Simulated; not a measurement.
The coordinates of a crystal:

```cif
data_structure
_symmetry_space_group_name_H-M 'P 1'
_symmetry_Int_Tables_number 1
_cell_length_a 5.1786
_cell_length_b 5.1786
_cell_length_c 7.2159
_cell_angle_alpha 90.000
_cell_angle_beta 90.000
_cell_angle_gamma 90.000
_cell_volume 193.52
loop_
_atom_site_label
_atom_site_type_symbol
_atom_site_fract_x
_atom_site_fract_y
_atom_site_fract_z
_atom_site_occupancy
Si1 Si 0.21938 0.21938 0.00000 1
Si2 Si 0.28062 0.71938 0.75000 1
Si3 Si 0.71938 0.28062 0.25000 1
Si4 Si 0.78062 0.78062 0.50000 1
O1 O 0.56586 0.74541 0.66064 1
O2 O 0.43414 0.25459 0.16064 1
O3 O 0.74541 0.56586 0.33936 1
O4 O 0.24541 0.93414 0.91064 1
O5 O 0.25459 0.43414 0.83936 1
O6 O 0.06586 0.75459 0.58936 1
O7 O 0.93414 0.24541 0.08936 1
O8 O 0.75459 0.06586 0.41064 1
```

### Work out the structure from the coordinates.

Formula: SiO₂. Its lattice is primitive tetragonal, its space group P4_32_12 (No. 96). Atoms per cell: 12 (4 Si, 8 O). The polyhedra are SiO4 tetrahedra; they share corners. Si is linked to four O in a tetrahedral arrangement at 1.62 Å. Each O atom is coordinated by two Si in a bent arrangement at 1.62 Å. The bonds build a three-dimensional framework.

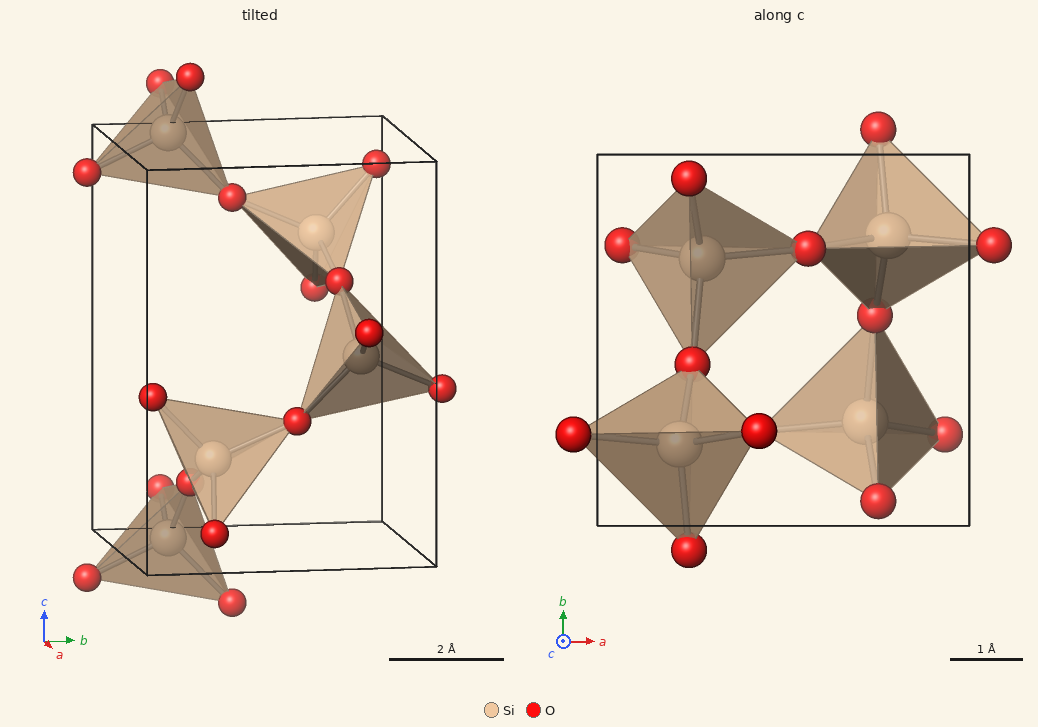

Shown here is a polyhedral view of the crystal, taken slightly off an axis and along the c axis. The conventional unit cell is outlined; an atom on or near a face, edge or corner is repeated at each equivalent position. Some atoms of the next cells are drawn as well. Colours: silicon light orange, oxygen red.

Provenance: a structure listed in the Materials Project. Later steps of the study changed the cell or its atoms. The atoms were relaxed in a fixed cell with DFT PBEsol, scalar-relativistic, plane waves, PAW.

The PBEsol relaxation behind this (12 atoms in its input) needed 84 s of wall time on 2 threads of Arm Neoverse V1, with a peak memory of 0.5 GiB. Command: `dft run input.yaml --threads 2 --pin off --max-ram 5120MiB --backend cpu --events-out ev --progress --plain --runs-dir out`. The host was shared, and the program was a development build.
